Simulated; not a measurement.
# Calculations on AgO

Part 1: Relaxation

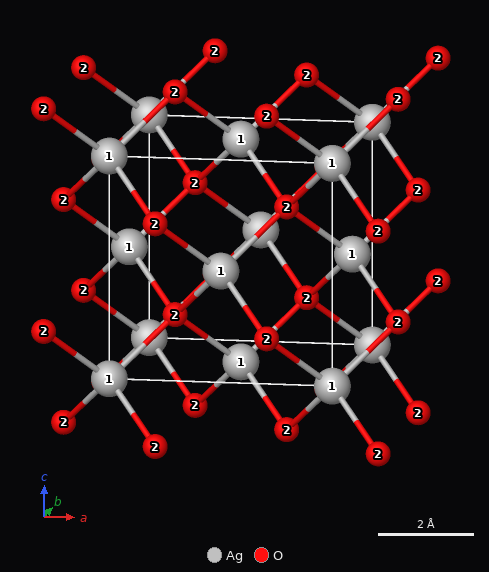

This is the input geometry for a relaxation of crystalline AgO (set up in F-43m) (coarse preliminary run). The picture is a ball-and-stick view of the conventional cell (4 times the calculation's cell), seen slightly off an axis. Lengths and directions refer to the drawn axes.

Level of theory: DFT PBEsol, scalar-relativistic, plane waves, PAW.

Input file:
```yaml
crystal:
  lattice:
    - [0.0, 2.408, 2.408]
    - [2.408, 0.0, 2.408]
    - [2.408, 2.408, 0.0]
  atoms:
    - { symbol: Ag, position: [0.0, 0.0, 0.0] }
    - { symbol: O, position: [0.75, 0.75, 0.75] }
basis:
  ecutwfc: 420
kpoints:
  mp_grid: { grid: [8, 8, 8] }
hamiltonian:
  xc: pbesol
scf:
  occupations: { method: gaussian, width: 0.1 }
output:
  forces: true
  stress: true
  eigenvalues: true
relax:
  adjacent_minimum: "off"
  f_tol: 0.05
  max_steps: 80
  cell: { stress_tol: 0.5 }
```

Where does the relaxation end?

Answer. Over 3 accepted moves (5 points after the start) the energy falls by 37.2 meV per atom. All forces vanish by symmetry, so only the cell relaxes. The pressure goes from 10.92 to 0.05 GPa. At 2 points the geometry stayed and the basis and grid were re-selected for the new cell (energy shift of 4.7 meV per atom at most each time). The atoms keep their places relative to the cell (all moves are under 0.005 Å). The volume changes by +8.5 %, with a = b = c 4.816 → 4.948 Å (+2.7 %). Among the contacts that change: Ag1–O2 2.085 → 2.143 Å. The space group stays F-43m (No. 216). The run took of the order of 15 core-seconds on a shared host.

Step by step:

```tsv
step	E − E(0), meV/atom	pressure, GPa	volume, Å³/atom	note
0	0.00	10.92	13.963	
1	-31.50	2.02	14.840	
2	-32.38	0.24	15.056	
3	-37.07	0.70	15.056	same geometry, new basis
4	-37.02	0.04	15.144	
5	-37.24	0.05	15.144	same geometry, new basis
```

The end point in the same view:

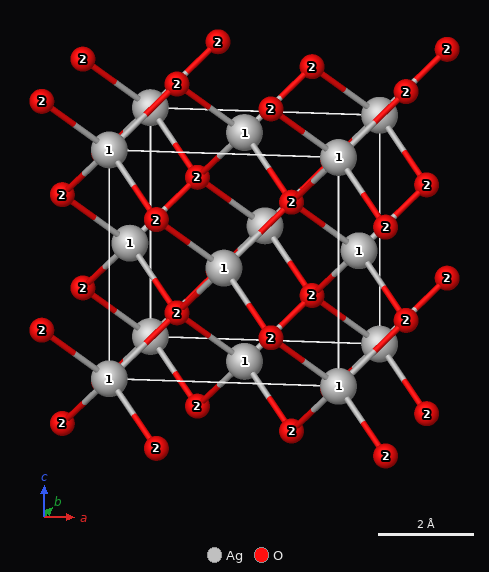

Part 2: A change

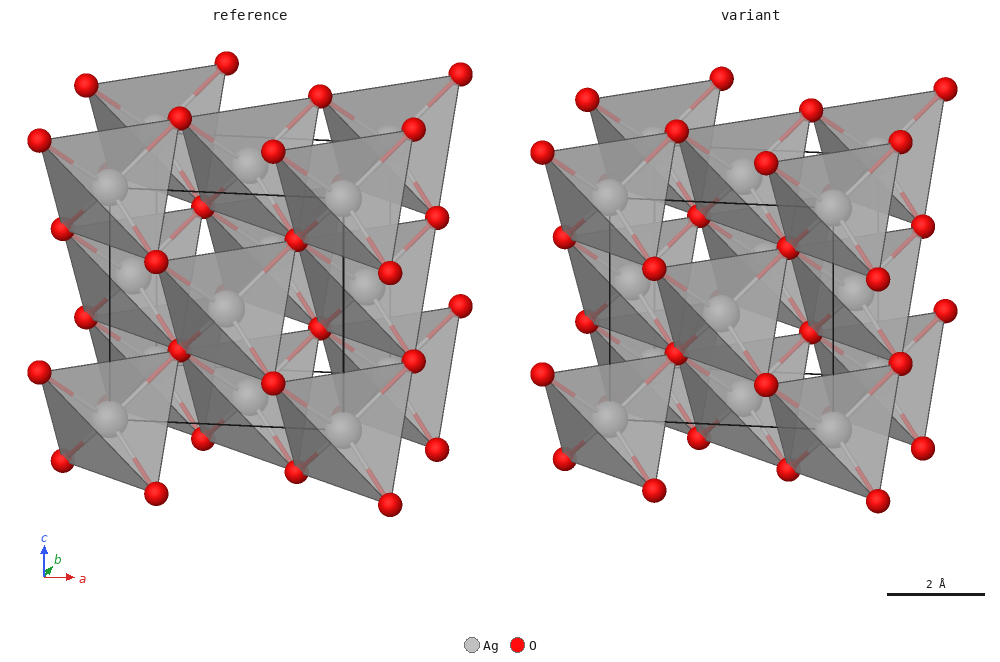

Left: crystalline AgO (set up in F-43m). Right: the same structure after one change, at the same scale. Style: polyhedral. Shown: the conventional cell (4 times the calculation's cell), slightly off an axis. Lengths and directions refer to the drawn axes.

Method: DFT PBEsol, scalar-relativistic, plane waves, PAW. (plane-wave cutoff 420 eV; occupations gaussian; smearing width 0.1 eV; no spin polarisation) The k-mesh is chosen for each cell (14×14×14, 16×16×16).

The crystal is put under a hydrostatic pressure of 20 GPa. Cell and atoms are relaxed at that pressure.

> What does the change do?

Energy change: +103 meV per atom. (The two runs use different k-meshes.) Pressure: 0.0 GPa before, 20.0 GPa after. The volume changes by −12.4 %, with a = b = c 4.949 → 4.736 Å (−4.3 %). The atoms keep their places relative to the cell (all moves are under 0.005 Å). Some distances before and after: Ag–O 2.143 → 2.051 Å. The space group stays F-43m (No. 216).

Part 3: Series

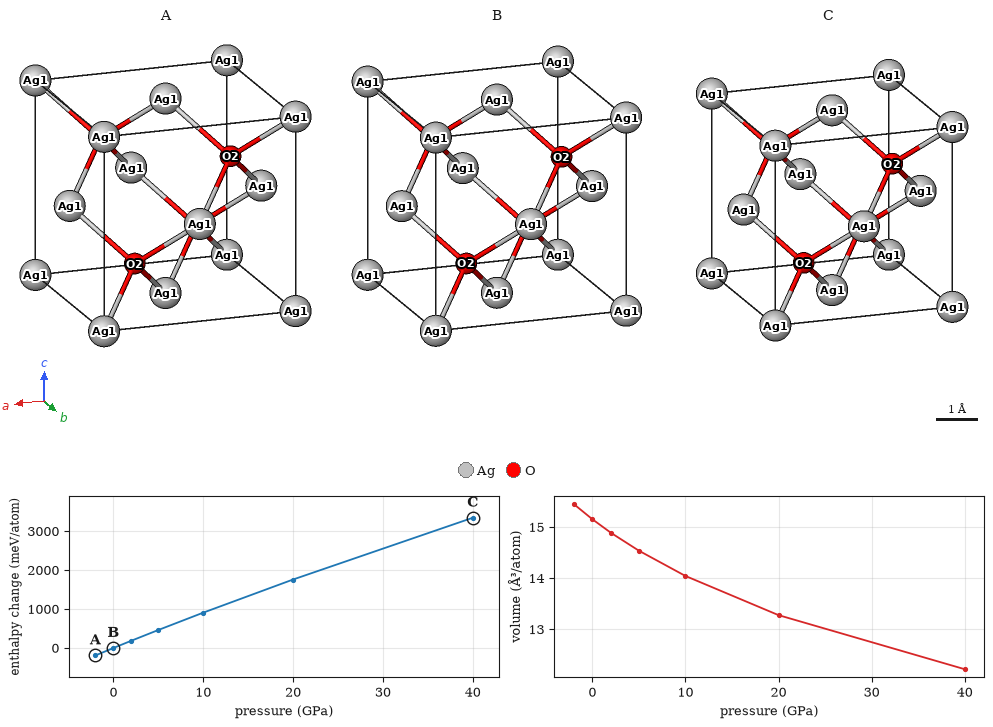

Members of a series of calculations on solid AgO (set up in F-43m), marked on the first curve. Style: ball-and-stick. Shown: the conventional cell (4 times the calculation's cell), from a free direction. Lengths and directions refer to the drawn axes.

All numbers below come from DFT PBEsol, scalar-relativistic, plane waves, PAW. Set-up: plane-wave cutoff 420 eV; occupations gaussian; smearing width 0.1 eV; no spin polarisation. The k-mesh is chosen for each cell (14×14×14, 16×16×16).

Question: How does the crystal respond to pressure?

Answer: The structure is relaxed at several pressures. A (pressure −2.0 GPa): enthalpy change −191 meV/atom, volume 15.45 Å³ per atom. B (pressure 0.0 GPa): enthalpy change 0.0 meV/atom, volume 15.15 Å³ per atom. C (pressure 40.0 GPa): enthalpy change 3347 meV/atom, volume 12.22 Å³ per atom. The rest compares A with C. The drawn cell changes as follows: a = b = c 4.981 → 4.607 Å (−7.5 %); the volume changes by −20.9 %. Among the bonded contacts that change: Ag–O 2.157 → 1.995 Å.
